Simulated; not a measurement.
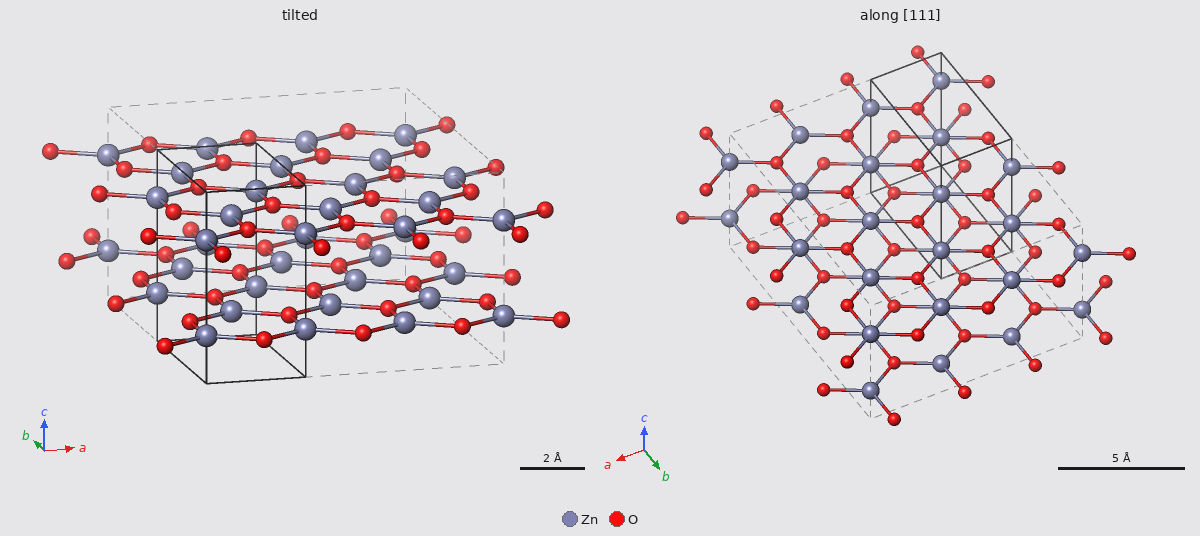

The crystal in a ball-and-stick representation, seen slightly off an axis and along [111]. The drawing covers 3×2×1 cells, and the solid lines enclose one conventional unit cell. Some atoms of the next cells are drawn as well.

Its composition is ZnO. Space group: Cmcm (No. 63). Lattice: base-centred orthorhombic. Content of the cell: 4 Zn, 4 O (Z = 4). Zn is coordinated by three O in a trigonal planar arrangement at about 1.9 Å. O bonds to three Zn in a trigonal planar arrangement at about 1.9 Å. The contacts within bonding distance build ZnO layers parallel to (001).

The structure comes from a structure listed in the Materials Project. The cell was then strained or its atoms displaced on purpose. A calculation with the program used it as input.

The PBE+D3(BJ) single point behind this (4 atoms in its input) took 3.8 s on one thread of AMD EPYC 9R45 (Zen 5), with a peak memory of 0.5 GiB. The host was shared with other jobs. The program was a development build.
